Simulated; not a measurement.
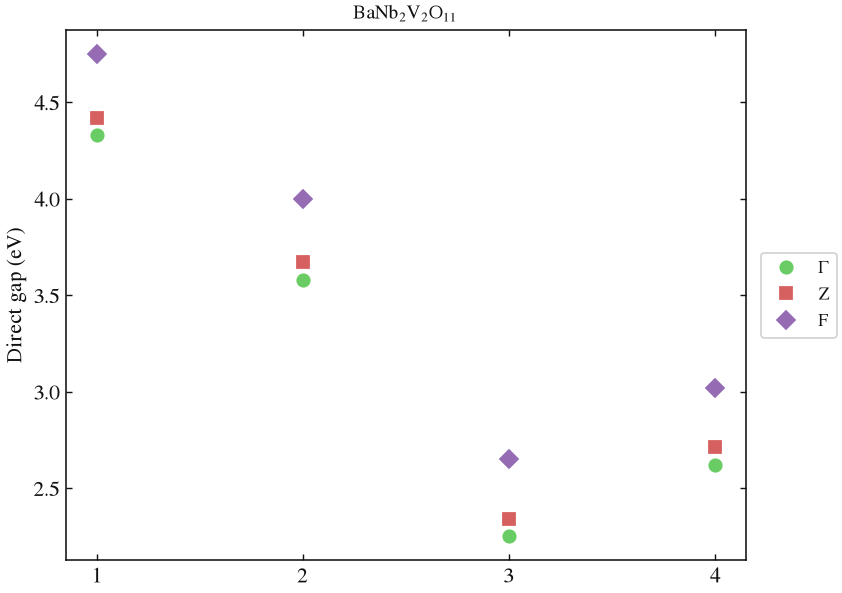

Direct gap at each named k point, by several methods on one cell of BaNb$_{2}$V$_{2}$O$_{11}$, space group R-3m, 16 atoms in the primitive cell, relaxed with r2SCAN; a = 5.556 Å, c = 28.254 Å (hexagonal axes). All runs are without spin-orbit coupling and carry no moments. In reduced coordinates of the cell that was run, Z is (0.5, 0.5, 0.5) and F is (0.5, 0.5, 0).

Q: Which column is which method? They are PBE, HSE06, r2SCAN and PBE0.

A: 1 is PBE0; 2 is HSE06; 3 is PBE; 4 is r2SCAN.

```csv
method,program,Γ (eV),Z (eV),F (eV)
PBE,unnamed code,2.25,2.34,2.65
r2SCAN,unnamed code,2.62,2.71,3.02
HSE06,unnamed code,3.58,3.67,4.00
PBE0,unnamed code,4.33,4.42,4.75
```

Q: Does HSE06 open these direct gaps by one amount over PBE?

A: The shifts are +1.33 eV at Γ, +1.33 eV at Z and +1.35 eV at F, and at points that aren't plotted +1.35 eV (L), +1.41 eV (B) and +1.42 eV (Q): over the named points that both runs hold, a spread of 0.09 eV on a mean of 1.36 eV, so one shift describes them well.

Settings. PBE: built-in PAW set, 6×6×6 k mesh, 420 eV cutoff, Fermi-Dirac smearing of 0.02 eV. r2SCAN: built-in PAW set, 6×6×6 k mesh, 500 eV cutoff, fixed occupations. HSE06: built-in PAW set, 4×4×4 k mesh, 420 eV cutoff, fixed occupations. PBE0: built-in PAW set, 4×4×4 k mesh, 420 eV cutoff, fixed occupations.

The cell comes from a database of computed structures, and whether it is the stable form of this composition wasn't checked. r2SCAN, HSE06 and PBE0: the PAW data sets were made with another functional. LDA, GGA and most meta-GGA functionals understate gaps. In reduced coordinates of the cell that was run, L is (0.5, 0, 0), B is (0.814, 0.5, 0.186) and Q is (0.657, 0.343, 0).

Wall-clock times with 16 atoms in the input: PBE band structure, 36 s; r2SCAN single point, 36 s; PBE0 single point, 5.3 min; HSE06 single point, 5.7 min. They ran on one NVIDIA H100 GPU, with 2 threads of AMD EPYC 7R13 (Zen 3). Each time covers all that its run computed. The hosts were shared with other jobs. The program was a development build.
